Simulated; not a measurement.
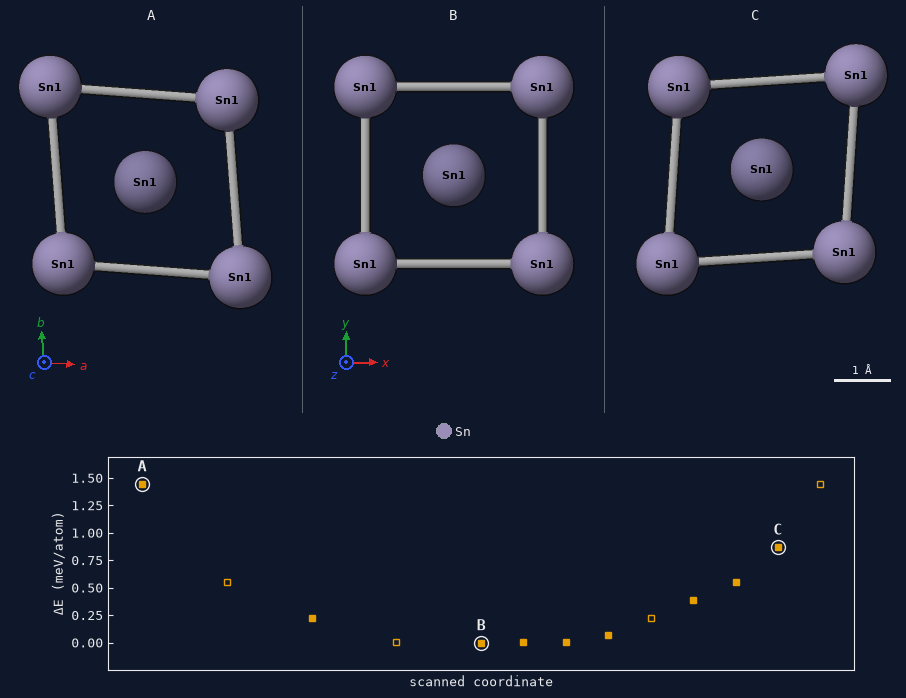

A scan of solid Sn (I4/mmm) along one coordinate. x, y and z are the Cartesian axes of the input. Hollow markers are points alike by symmetry, not computed again. A ball-and-stick model of the conventional cell (2 times the calculation's cell), seen along the c axis. Lengths and directions refer to the drawn axes.

These are results of DFT r2SCAN, scalar-relativistic, plane waves, PAW, not measurements. Set-up: plane-wave cutoff 500 eV; k-point mesh 20 × 20 × 20; occupations gaussian; smearing width 0.15 eV; no spin polarisation. Energies (free energies at the smearing named) are counted from the cell as listed in its source, which wasn't relaxed.

**What is being scanned?**

The cell is strained in shear in the xy plane, with the atoms kept at their fractional coordinates. In the frames the strain is −0.15 (A), 0.00 (B), 0.1312 (C). Of the computed points the lowest is at the strain 0.00, 0.00 meV/atom. At the ends of the scan the energy is 1.45 meV/atom (−0.15) and 1.45 meV/atom (0.15). The unrelaxed reference is under a pressure of −2.8 GPa. The distortion takes the space group from I4/mmm to Fmmm. At the strain −0.15 the cell of the drawing goes a 3.182 → 3.190 Å, b 3.182 → 3.190 Å, γ 90.0° → 98.6°.

Timing: 9 of the runs behind this (r2SCAN single point) needed 20 to 94 s of wall time each (median 21 s), on one thread of AMD EPYC (Zen 3) or Intel Xeon 6975P-C (Granite Rapids). Launch command: `dft run input.yaml --threads 1 --pin off --max-ram 2560MiB --backend cpu --events-out ev --progress --plain --runs-dir out`. The hosts were shared, so the times are rough. The program was a development build.
